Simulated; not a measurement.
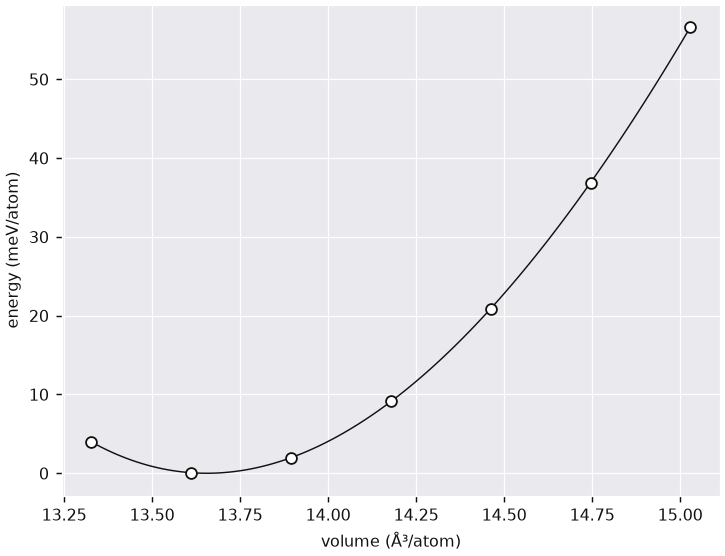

Plotted: energy against volume for TiSi₂, space group Cmcm (No. 63).

The given structure:
```cif
data_structure
_symmetry_space_group_name_H-M 'P 1'
_symmetry_Int_Tables_number 1
_cell_length_a 6.9859
_cell_length_b 6.9859
_cell_length_c 3.5652
_cell_angle_alpha 90.000
_cell_angle_beta 90.000
_cell_angle_gamma 150.729
_cell_volume 85.07
loop_
_atom_site_label
_atom_site_type_symbol
_atom_site_fract_x
_atom_site_fract_y
_atom_site_fract_z
_atom_site_occupancy
Ti1 Ti 0.10312 0.89688 0.25000 1
Ti2 Ti 0.89688 0.10312 0.75000 1
Si1 Si 0.75031 0.24969 0.25000 1
Si2 Si 0.24969 0.75031 0.75000 1
Si3 Si 0.44175 0.55825 0.25000 1
Si4 Si 0.55825 0.44175 0.75000 1
```

How it was computed, with an electronic-structure code: plane-wave DFT, no spin polarisation; energies at scaled volumes of the given cell, shape and fractions fixed, counted from the fit's minimum, third-order Birch-Murnaghan fit. Level: LDA.

k mesh 8×8×8; occupations Fermi–Dirac; smearing width 0.05 eV; potentials built-in PAW; wave cutoff 420 eV; density cutoff 1680 eV.

From this curve and the settings, what does the calculation give for the pressure at the same points?

The pressure falls from 3.96 GPa at volume 13.33 Å³/atom to −12.14 GPa at 15.03 Å³/atom, and changes sign near 13.66 Å³/atom.

| volume (Å³/atom) | pressure (GPa) |
| --- | --- |
| 13.33 | 3.96 |
| 13.61 | 0.50 |
| 13.89 | −2.61 |
| 14.18 | −5.39 |
| 14.46 | −7.89 |
| 14.75 | −10.13 |
| 15.03 | −12.14 |

Caveats: the atomic fractions, and in a volume scan the shape, are frozen while scaling, which makes layered, chain and framework solids too stiff.

Cost: a run of the LDA equation of state behind this (6 atoms in its input) took 67 s (wall time) on one thread of Intel Xeon at 2.3 GHz. The host was shared, so the time is rough. The program was a development build.
